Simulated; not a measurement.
# Two runs on C

System: C (P-3m1, 12 atoms in the cell).
Method of the first run: DFT r2SCAN, scalar-relativistic, plane waves, PAW, no spin polarisation.

The structure derives from an entry of the Crystallography Open Database. Text and figures count atoms from 1; the logs count them from 0 in places.

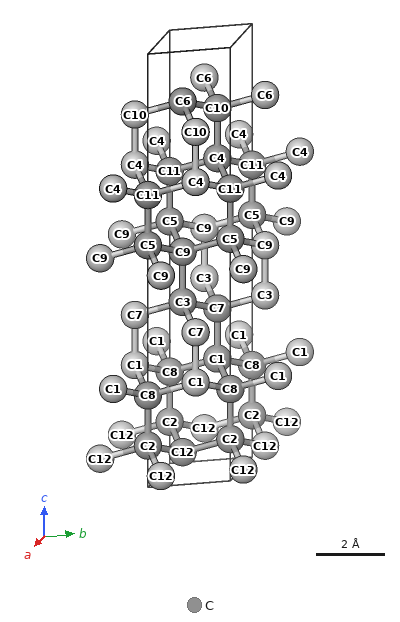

Figure 1. The structure (ball-and-stick view of the cell of the calculation, set on other vectors, seen slightly off an axis; neighbours outside the cell are drawn fainter; atoms are numbered from 1 in the order of the input). An atom can appear more than once, as a periodic image. Near neighbours in the periodic cell (some may lie outside the picture): C has 4 C at 1.54 Å; C has 3 C at 1.54 Å.

**Input file, the first run**
```yaml
crystal:
  lattice:
    - [1.7801417073, -1.7801417073, 0.0]
    - [1.7801417073, 0.0, -1.7801417073]
    - [7.6979170985, 7.6979170985, 7.6979170985]
  atoms:
    - { symbol: C, position: [0.6666666667, 0.6666666667, 0.2505514384] }
    - { symbol: C, position: [0.0, 0.0, 0.0963849122] }
    - { symbol: C, position: [0.3333333333, 0.3333333333, 0.4047179646] }
    - { symbol: C, position: [0.6666666667, 0.6666666667, 0.7130510171] }
    - { symbol: C, position: [1.0, 1.0, 0.5588844909] }
    - { symbol: C, position: [0.3333333333, 0.3333333333, 0.8672175433] }
    - { symbol: C, position: [0.6666666667, 0.6666666667, 0.3661763331] }
    - { symbol: C, position: [1.0, 1.0, 0.2120098069] }
    - { symbol: C, position: [0.3333333333, 0.3333333333, 0.5203428593] }
    - { symbol: C, position: [0.6666666667, 0.6666666667, 0.8286759117] }
    - { symbol: C, position: [0.0, 0.0, 0.6745093855] }
    - { symbol: C, position: [0.3333333333, 0.3333333333, 0.0578432806] }
basis:
  ecutwfc: 500
kpoints:
  mp_grid: { grid: [10, 10, 2] }
hamiltonian:
  xc: r2scan
scf:
  occupations: { method: gaussian, width: 0.05 }
output:
  forces: true
  stress: true
  eigenvalues: true
```

Command:
```bash
dft run input.yaml --threads 2 --pin off --max-ram 5120MiB --backend cpu --events-out ev --progress --plain --runs-dir out
```

Hardware: 2 threads of Arm Neoverse V1, 24 GiB of memory available, shared host.

**Output, shortened to warnings, some set-up lines, iterations and results (the first run)**
```
Basis set: ecut = 500 eV, 1867 PW (Γ), exchange–correlation on 80×80×400 points (64 copies of the dense FFT grid, shifted against one another)
Symmetry: 12 space group operations
k-points: 28 of 200
Initial density: superposition of atomic densities (neutral atoms: chi_scale 0, normalization atom), corrected by the library's trained network
[...]
SCF iter   1: F=—  HF=-3015.410266 eV  |F-HF|=—  |Δ(HF+E_count)|=         —  Δρ=1.20e-2  dr2=4.81e-1  dr2_τ=2.11e0  ethr=1.77e-3  ⟨swp⟩=6.2  Hψ=4745  notcnv=0  defer=80
SCF iter   2: F=—  HF=-3015.892408 eV  |F-HF|=—  |Δ(HF+E_count)|=   4.82e-1  Δρ=1.51e-2  dr2=1.36e0  dr2_τ=1.32e-2  ethr=1.00e-3  ⟨swp⟩=4.0  Hψ=2129  notcnv=0  defer=158  …
SCF iter   3: F=—  HF=-3015.652067 eV  |F-HF|=—  |Δ(HF+E_count)|=   2.40e-1  Δρ=6.28e-3  dr2=1.31e-2  dr2_τ=5.27e-4  ethr=1.00e-3  ⟨swp⟩=3.1  Hψ=1662  notcnv=0  defer=187
SCF iter   4: F=—  HF=-3015.652560 eV  |F-HF|=—  |Δ(HF+E_count)|=   4.93e-4  Δρ=1.47e-3  dr2=5.18e-3  dr2_τ=2.50e-4  ethr=2.73e-5  ⟨swp⟩=2.4  Hψ=1673  notcnv=0  defer=103
SCF iter   5: F=—  HF=-3015.651538 eV  |F-HF|=—  |Δ(HF+E_count)|=   1.02e-3  Δρ=4.03e-4  dr2=5.68e-4  dr2_τ=3.05e-5  ethr=1.08e-5  ⟨swp⟩=2.0  Hψ=1232  notcnv=0  defer=48
SCF iter   6: F=—  HF=-3015.651448 eV  |F-HF|=—  |Δ(HF+E_count)|=   9.04e-5  Δρ=1.66e-4  dr2=9.11e-6  dr2_τ=8.46e-7  ethr=1.18e-6  ⟨swp⟩=2.0  Hψ=1143  notcnv=0  defer=48
SCF iter   7: F=—  HF=-3015.651454 eV  |F-HF|=—  |Δ(HF+E_count)|=   5.96e-6  Δρ=6.40e-5  dr2=2.71e-6  dr2_τ=2.35e-7  ethr=1.90e-8  ⟨swp⟩=2.0  Hψ=1417  notcnv=0  defer=48
SCF iter   8: F=—  HF=-3015.651454 eV  |F-HF|=—  |Δ(HF+E_count)|=   3.31e-7  Δρ=1.81e-5  dr2=1.54e-7  dr2_τ=1.66e-8  ethr=5.64e-9  ⟨swp⟩=2.0  Hψ=1236  notcnv=0  defer=48
SCF iter   9: F=-3015.651454 eV  HF=-3015.651454 eV  |F-HF|=1.64e-11  |Δ(HF+E_count)|=   5.64e-8  Δρ=5.55e-6  dr2=1.49e-8  dr2_τ=1.96e-9  ethr=2.08e-10  ⟨swp⟩=11.7  Hψ=4169  …
SCF 1 converged in 9 iterations: F = -3015.651454 eV  dr2 = 1.49e-8
SCF converged after 9 iterations
Free energy (F): -3015.651454 eV
Harris-Foulkes:  -3015.651454 eV  (|F-HF|=1.64e-11)
Internal energy: -3015.651454 eV  (E = F + TS)
E sigma→0 (E₀):  -3015.651454 eV
Fermi energy:    12.860587 eV
--- Per-component energies (eV) ---
  E_band       = 124.148127
  E_kinetic    = 1093.194513
  E_local      = -1244.588628  (includes V_loc(G=0)·N_el)
  E_nonlocal   = 314.960385
  E_hartree    = 392.751926
  E_xc         = -571.095998
  E_vxc        = -789.154650  (∫ρ·V_xc dr)
  E_paw        = -1207.731094  (= ΣΔE_a)
  E_vpaw       = -77.660454  (= ΣTr[D̂ρ^β])
  E_aug_tail   = 0.000049  (compensation charges beyond the density's cutoff)
  E_vtau       = 41.890292  (kinetic-family band-sum trace: ∫τ·v_τ [+ j·A + Jᵃ·Aᵃ] dr)
  E_ewald      = -1792.845322
  E_core_change = -0.297285  (= ΣΔE_core)
  E_smearing   = -0.000000  (= −TS)
  E_closure    = -0.000000  (closes the sum)
  Σ components = -3015.651454   (vs F -3015.651454, Δ=0.00e0)
--- Forces (eV/Å), atoms counted from 1 ---
  atom   1  C     -0.08036445    -0.08036445    -0.08036445
  atom   2  C     -2.00817577    -2.00817577    -2.00817577
  atom   3  C     -0.01189361    -0.01189361    -0.01189361
  atom   4  C     -0.29688063    -0.29688063    -0.29688063
  atom   5  C     -0.02916469    -0.02916469    -0.02916469
  atom   6  C     -0.17850028    -0.17850028    -0.17850028
  atom   7  C      0.02916469     0.02916469     0.02916469
  atom   8  C      0.29688063     0.29688063     0.29688063
  atom   9  C      0.01189361     0.01189361     0.01189361
  atom  10  C      2.00817577     2.00817577     2.00817577
  atom  11  C      0.08036445     0.08036445     0.08036445
  atom  12  C      0.17850028     0.17850028     0.17850028
  max |Σ_I F_I| component: 6.66e-16 eV/Å
--- Stress (GPa, compression-positive) ---
       -7.729887      -5.881203      -5.881203
       -5.881203      -7.729887      -5.881203
       -5.881203      -5.881203      -7.729887
  P = ⅓ Tr σ = -7.7299 GPa (-77.299 kbar)
```

The input of the second run differs as follows (lines with − go, lines with + come):
```diff
-    - [7.6979170985, 7.6979170985, 7.6979170985]
+    - [7.0339642889, 7.0339642889, 7.0339642889]
-    - { symbol: C, position: [0.6666666667, 0.6666666667, 0.2505514384] }
-    - { symbol: C, position: [0.0, 0.0, 0.0963849122] }
-    - { symbol: C, position: [0.3333333333, 0.3333333333, 0.4047179646] }
-    - { symbol: C, position: [0.6666666667, 0.6666666667, 0.7130510171] }
-    - { symbol: C, position: [1.0, 1.0, 0.5588844909] }
-    - { symbol: C, position: [0.3333333333, 0.3333333333, 0.8672175433] }
-    - { symbol: C, position: [0.6666666667, 0.6666666667, 0.3661763331] }
-    - { symbol: C, position: [1.0, 1.0, 0.2120098069] }
-    - { symbol: C, position: [0.3333333333, 0.3333333333, 0.5203428593] }
-    - { symbol: C, position: [0.6666666667, 0.6666666667, 0.8286759117] }
-    - { symbol: C, position: [0.0, 0.0, 0.6745093855] }
-    - { symbol: C, position: [0.3333333333, 0.3333333333, 0.0578432806] }
+    - { symbol: C, position: [0.6666666667, 0.6666666667, 0.2742015914] }
+    - { symbol: C, position: [0.0, 0.0, 0.1054829159] }
+    - { symbol: C, position: [0.3333333333, 0.3333333333, 0.4429202669] }
+    - { symbol: C, position: [0.6666666667, 0.6666666667, 0.7803576178] }
+    - { symbol: C, position: [1.0, 1.0, 0.6116389424] }
+    - { symbol: C, position: [0.3333333333, 0.3333333333, 0.9490762933] }
+    - { symbol: C, position: [0.6666666667, 0.6666666667, 0.400740598] }
+    - { symbol: C, position: [1.0, 1.0, 0.2320219225] }
+    - { symbol: C, position: [0.3333333333, 0.3333333333, 0.5694592735] }
+    - { symbol: C, position: [0.6666666667, 0.6666666667, 0.9068966245] }
+    - { symbol: C, position: [0.0, 0.0, 0.738177949] }
+    - { symbol: C, position: [0.3333333333, 0.3333333333, 0.063303247] }
```

How does the second run compare with the first run?

With the same functional and potentials, the second run lies 221.4 meV per atom lower. The gap on the mesh goes from 1.41 to 4.33 eV. The pressure goes from −7.73 to 7.39 GPa. The largest force goes from 3.478 to 4.412 eV/Å. The volume per atom goes from 6.10 to 5.57 Å³. The SCF takes 8 iterations against 9. The plane waves at Γ go from 1867 to 1695.

**Output, shortened to warnings, some set-up lines, iterations and results (the second run)**
```
Basis set: ecut = 500 eV, 1695 PW (Γ), exchange–correlation on 80×80×360 points (64 copies of the dense FFT grid, shifted against one another)
Symmetry: 12 space group operations
k-points: 28 of 200
Initial density: superposition of atomic densities (neutral atoms: chi_scale 0, normalization atom), corrected by the library's trained network
[...]
SCF iter   1: F=—  HF=-3017.966608 eV  |F-HF|=—  |Δ(HF+E_count)|=         —  Δρ=9.12e-3  dr2=1.94e-2  dr2_τ=2.44e0  ethr=1.77e-3  ⟨swp⟩=6.3  Hψ=4768  notcnv=0  defer=25
SCF iter   2: F=—  HF=-3018.309280 eV  |F-HF|=—  |Δ(HF+E_count)|=   3.43e-1  Δρ=5.77e-3  dr2=9.46e-3  dr2_τ=5.03e-4  ethr=4.04e-5  ⟨swp⟩=2.3  Hψ=2128  notcnv=0  defer=180
SCF iter   3: F=—  HF=-3018.310624 eV  |F-HF|=—  |Δ(HF+E_count)|=   1.34e-3  Δρ=2.53e-3  dr2=1.00e-2  dr2_τ=2.22e-4  ethr=1.97e-5  ⟨swp⟩=2.3  Hψ=1477  notcnv=0  defer=96
SCF iter   4: F=—  HF=-3018.309169 eV  |F-HF|=—  |Δ(HF+E_count)|=   1.46e-3  Δρ=7.72e-4  dr2=1.56e-3  dr2_τ=7.59e-5  ethr=1.97e-5  ⟨swp⟩=2.1  Hψ=1380  notcnv=0  defer=98
SCF iter   5: F=—  HF=-3018.308825 eV  |F-HF|=—  |Δ(HF+E_count)|=   3.44e-4  Δρ=2.87e-4  dr2=3.32e-5  dr2_τ=1.96e-6  ethr=3.25e-6  ⟨swp⟩=2.0  Hψ=1178  notcnv=0  defer=72
SCF iter   6: F=—  HF=-3018.308817 eV  |F-HF|=—  |Δ(HF+E_count)|=   7.93e-6  Δρ=9.85e-5  dr2=4.52e-6  dr2_τ=5.85e-7  ethr=6.91e-8  ⟨swp⟩=2.2  Hψ=1389  notcnv=0  defer=72
SCF iter   7: F=—  HF=-3018.308817 eV  |F-HF|=—  |Δ(HF+E_count)|=   2.70e-7  Δρ=6.70e-5  dr2=8.47e-7  dr2_τ=1.18e-7  ethr=9.42e-9  ⟨swp⟩=2.0  Hψ=1252  notcnv=0  defer=72
SCF iter   8: F=-3018.308818 eV  HF=-3018.308818 eV  |F-HF|=1.72e-8  |Δ(HF+E_count)|=   4.06e-7  Δρ=8.66e-6  dr2=1.33e-8  dr2_τ=2.79e-9  ethr=2.08e-10  ⟨swp⟩=8.4  Hψ=4152  …
SCF 1 converged in 8 iterations: F = -3018.308818 eV  dr2 = 1.33e-8
SCF converged after 8 iterations
Free energy (F): -3018.308818 eV
Harris-Foulkes:  -3018.308818 eV  (|F-HF|=1.72e-8)
Internal energy: -3018.308818 eV  (E = F + TS)
E sigma→0 (E₀):  -3018.308818 eV
Fermi energy:    15.838807 eV
--- Per-component energies (eV) ---
  E_band       = 191.020983
  E_kinetic    = 1113.229099
  E_local      = -731.894490  (includes V_loc(G=0)·N_el)
  E_nonlocal   = 316.867544
  E_hartree    = 164.166280
  E_xc         = -577.292707
  E_vxc        = -797.860062  (∫ρ·V_xc dr)
  E_paw        = -1209.370569  (= ΣΔE_a)
  E_vpaw       = -79.755157  (= ΣTr[D̂ρ^β])
  E_aug_tail   = 0.000052  (compensation charges beyond the density's cutoff)
  E_vtau       = 42.101208  (kinetic-family band-sum trace: ∫τ·v_τ [+ j·A + Jᵃ·Aᵃ] dr)
  E_ewald      = -2093.716741
  E_core_change = -0.297285  (= ΣΔE_core)
  E_smearing   = -0.000000  (= −TS)
  E_closure    = -0.000000  (closes the sum)
  Σ components = -3018.308818   (vs F -3018.308818, Δ=0.00e0)
--- Forces (eV/Å), atoms counted from 1 ---
  atom   1  C      0.00692326     0.00692326     0.00692326
  atom   2  C      0.64645064     0.64645064     0.64645064
  atom   3  C      0.00028581     0.00028581     0.00028581
  atom   4  C      0.02488278     0.02488278     0.02488278
  atom   5  C      0.00109831     0.00109831     0.00109831
  atom   6  C     -2.54701956    -2.54701956    -2.54701956
  atom   7  C     -0.00109831    -0.00109831    -0.00109831
  atom   8  C     -0.02488278    -0.02488278    -0.02488278
  atom   9  C     -0.00028581    -0.00028581    -0.00028581
  atom  10  C     -0.64645064    -0.64645064    -0.64645064
  atom  11  C     -0.00692326    -0.00692326    -0.00692326
  atom  12  C      2.54701956     2.54701956     2.54701956
  max |Σ_I F_I| component: 8.88e-16 eV/Å
--- Stress (GPa, compression-positive) ---
        7.391525       6.698997       6.698997
        6.698997       7.391525       6.698997
        6.698997       6.698997       7.391525
  P = ⅓ Tr σ = 7.3915 GPa (73.915 kbar)
```

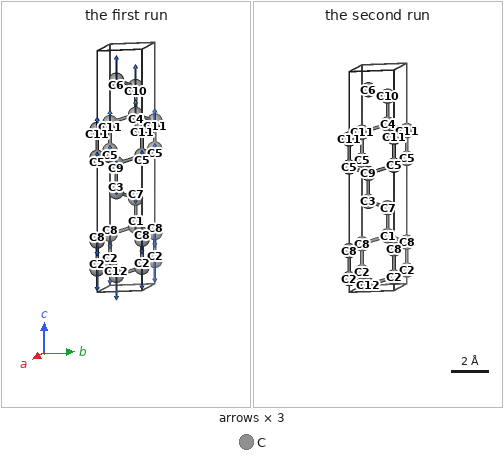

Figure 2. The two input geometries at one scale (ball-and-stick view of the cell of the calculation, set on other vectors, seen slightly off an axis). The blue arrows on the first give the shifts of the atoms relative to the cell, with their mean removed, magnified 3 times. The largest moves relative to the cell, 0.47 Å, are those of C6 and C12. (The mean shift of all atoms is removed.) The drawn cell changes as follows: a = b stay at 2.518 Å, c 13.333 → 12.183 Å (−8.6 %); the volume changes by −8.6 %. Among the contacts that change: C6–C12 2.542 → 1.392 Å.

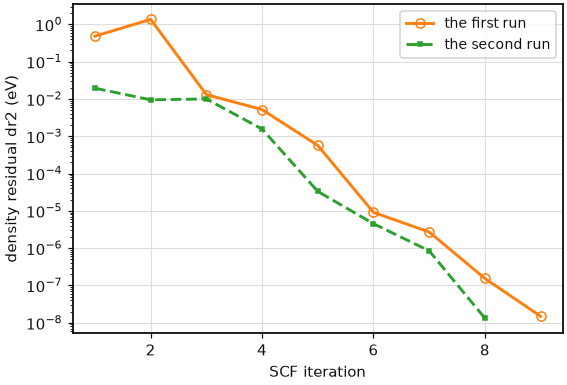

Figure 3. Convergence of the two runs: density residual dr2 against the SCF iteration. The first run takes 9 iterations in all, and the second run takes 8.

**The two runs side by side**

```csv
quantity,the first run,the second run
outcome,converged,converged
free energy per atom (eV),−251.3043,−251.5257
gap on the mesh (eV),1.41,4.33
pressure (GPa),−7.73,7.39
volume per atom (Å³),6.10,5.57
largest force (eV/Å),3.478,4.412
SCF iterations,9,8
irreducible k-points,28,28
plane waves at Γ,1867,1695
wall time (shared host),6.1 s,5.2 s
```

For the first run: The cell is under a tension of 7.7 GPa at this level, so it is not at its volume of zero pressure. For the second run: The cell is under a pressure of 7.4 GPa at this level, so it is not at its volume of zero pressure.
